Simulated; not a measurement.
System: a (001) slab cut from AlInSb₂ (P-4m2), unrelaxed, of composition Al₂In₃Sb₄ (not the bulk's), ended by In planes, 9 atoms in the cell.

```
In Sb Al
1.0
     4.49785    0.00000    0.00000
     0.00000    4.49785    0.00000
     0.00000    0.00000   27.71606
In Sb Al
3 4 2
Direct
  0.50000 0.50000 0.27060
  0.50000 0.50000 0.50000
  0.50000 0.50000 0.72940
  0.50000 0.00000 0.33184
  0.00000 0.50000 0.43876
  0.50000 0.00000 0.56124
  0.00000 0.50000 0.66816
  0.00000 0.00000 0.38530
  0.00000 0.00000 0.61470
```

DFT r2SCAN, scalar-relativistic, plane waves, PAW, no spin polarisation, 6×6×1 k mesh, 500 eV cutoff.

What does the potential across the slab give for the work function?

The work function is 4.62 eV, the same on both faces. The two vacuum levels agree, so the slab has no net dipole along its normal. The outermost atoms are 12.7 Å apart, which leaves 15.0 Å of vacuum in a cell 27.7 Å high.

The atoms aren't at rest in this cell (largest force 0.7 eV/Å), so the relaxed material can differ.

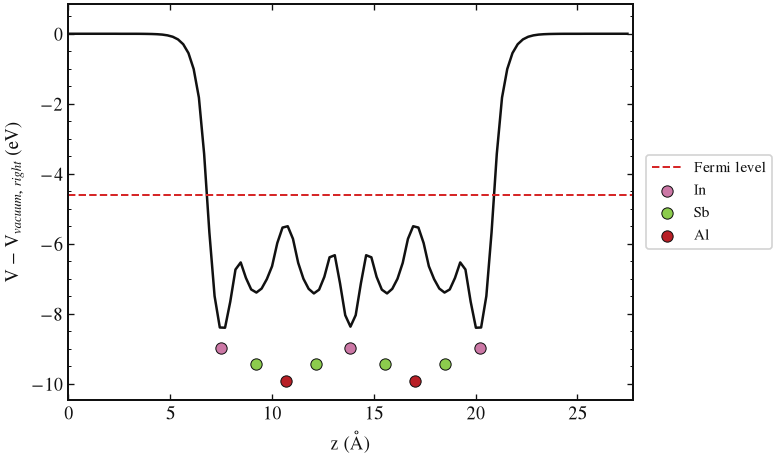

Plane-averaged electrostatic potential energy of an electron across the slab; circles at the bottom mark the heights of the atoms.

The r2SCAN single point behind this (9 atoms in its input) took 54 s on one thread of AMD EPYC 9R45 (Zen 5), with a peak memory of 2 GiB. The command was `dft run input.yaml --threads 1 --pin off --max-ram 2560MiB --backend cpu --events-out ev --progress --plain --runs-dir out`. The host was shared with other jobs. The program was a development build.
